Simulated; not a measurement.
Si

The calculation's input:

```
crystal:
  lattice:
    - [-3.32544429, 3.32544429, 1.92238566]
    - [3.32544429, -3.32544429, 1.92238566]
    - [3.32544429, 3.32544429, -1.92238566]
  atoms:
    - { symbol: Si, position: [0.17880106, 0.17880106, 0.35760212] }
    - { symbol: Si, position: [0.82119894, 0.82119894, 0.64239788] }
    - { symbol: Si, position: [0.17880106, 0.82119894, 0.0] }
    - { symbol: Si, position: [0.82119894, 0.17880106, 0.0] }
basis:
  ecutwfc: 500
kpoints:
  mp_grid: { grid: [10, 10, 10] }
hamiltonian:
  xc: r2scan
scf:
  occupations: { method: gaussian, width: 0.02 }
output:
  forces: true
  stress: true
  eigenvalues: true
  write_density: true
  write_potential: true
  elf: true
  volumetric_format: npy
relax:
  adjacent_minimum: "off"
  f_tol: 0.005
  max_steps: 80
  cell: { stress_tol: 0.05 }
```

Run with:

```sh
dft run input.yaml --threads 2 --pin off --max-ram 5120MiB --backend cpu --events-out ev --progress --plain --runs-dir out
```

Below, planes, directions and counts refer to the conventional cell (a = 6.65 Å, b = 6.65 Å, c = 3.84 Å, α = 90.00°, β = 90.00°, γ = 90.00°).

Space group I4/mmm; a cell that goes back to a database of computed crystals (as listed there, or changed since), not necessarily the ambient phase.

Theory: DFT r2SCAN, scalar-relativistic, plane waves, PAW.

In a PAW calculation such maps are meaningful between the atoms, not at the nuclei.

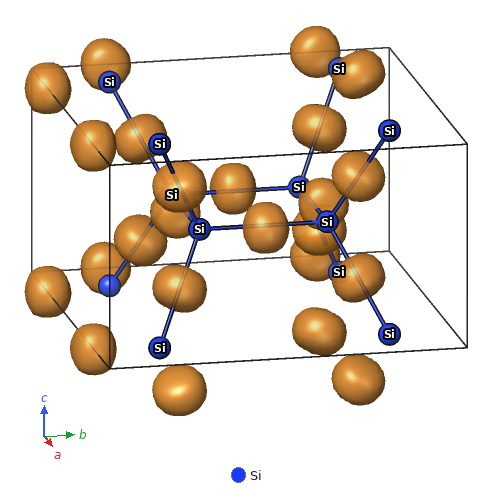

Figure 1. Isosurface of the ELF at 0.9 (orange), seen slightly off an axis. Core shells and regions of very low density are left out. Sticks mark near contacts.

Describe the localisation domains.

The surface consists of 16 regions between bonded Si–Si atoms (shared pairs), counted in one cell of 8 atoms. Regions shared between cells count once. Profiles from the grid: Si–Si (2.34 Å): the ELF peaks at about 0.95 between the atoms; localised, covalent bonding.

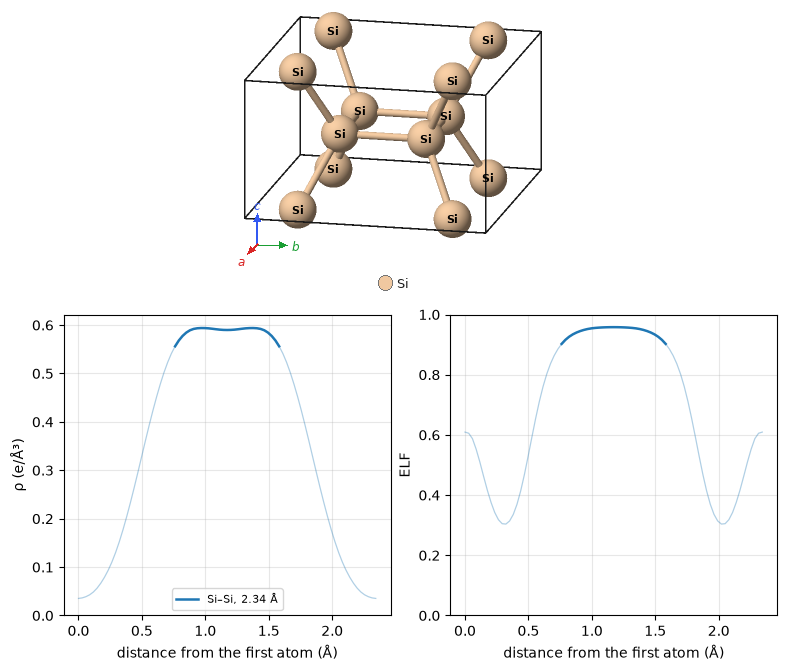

Figure 2. Valence electron density and electron localisation function along straight lines between neighbouring atoms. Thin, pale parts lie inside the atomic spheres. The structure is drawn too.

What kind of bonding do the profiles show?

Si–Si (2.34 Å): ρ is about 0.59 e/Å³ halfway; the ELF peaks at about 0.95 between the atoms (localised, covalent bonding).

Does the calculation give a band gap?

It is gapped, with a Kohn–Sham gap of 0.48 eV on the k-point mesh, an upper bound to the gap of this method.
